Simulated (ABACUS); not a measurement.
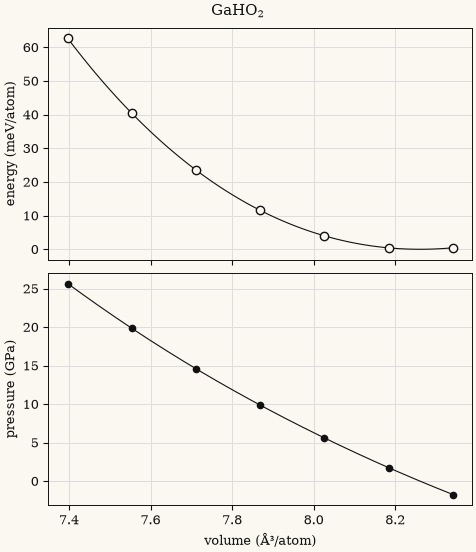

Plotted: energy and pressure against volume for GaHO₂, space group Pmn2_1 (No. 31).

Structure:
```cif
data_structure
_symmetry_space_group_name_H-M 'P 1'
_symmetry_Int_Tables_number 1
_cell_length_a 2.9647
_cell_length_b 4.3336
_cell_length_c 4.9001
_cell_angle_alpha 90.000
_cell_angle_beta 90.000
_cell_angle_gamma 90.000
_cell_volume 62.95
loop_
_atom_site_label
_atom_site_type_symbol
_atom_site_fract_x
_atom_site_fract_y
_atom_site_fract_z
_atom_site_occupancy
Ga1 Ga 0.00000 0.77525 0.00125 1
Ga2 Ga 0.50000 0.22475 0.50125 1
O1 O 0.50000 0.00880 0.85026 1
O2 O 0.00000 0.99120 0.35026 1
O3 O 0.50000 0.49504 0.14305 1
O4 O 0.00000 0.50496 0.64305 1
H1 H 0.00000 0.69493 0.51875 1
H2 H 0.50000 0.30507 0.01875 1
```

Computed with ABACUS 3.10.1: DFT in plane waves or numerical atomic orbitals with pseudopotentials, no spin polarisation; energies at scaled volumes of the given cell, shape and fractions fixed, counted from the fit's minimum, third-order Birch-Murnaghan fit. Level: PBE.

- k mesh: 9×6×6
- occupations: Fermi–Dirac
- smearing width: 0.05 eV
- potentials: PseudoDojo NC SR 0.4.1 PBE standard
- wave cutoff: 1361 eV
- density cutoff: 5442 eV
- program settings: basis DZP

Question: What equilibrium volume and bulk modulus follow from the curve?

Answer: A third-order Birch–Murnaghan fit gives V0 = 8.26 Å³/atom, B0 = 183 GPa and B′ = 4.3.

Question: How does the pressure vary with volume?

Answer: It falls from 25.65 GPa at volume 7.3970 Å³/atom to −1.74 GPa at 8.3414 Å³/atom, and changes sign near 8.26 Å³/atom.

Limits of the calculation: home made orbitals; the atomic fractions, and in a volume scan the shape, are frozen while scaling, which makes layered, chain and framework solids too stiff.

Time and hardware: 8 timed runs behind this (PBE equation of state; inputs of 8 atoms) took 16 s to 1.9 min of wall time each (median 16 s), on 4 MPI ranks of Intel Xeon Platinum 8488C (Sapphire Rapids). Launch command: `OMP_NUM_THREADS=1 mpirun -np 4 abacus > log`. The hosts were shared with other jobs, which can slow a run.
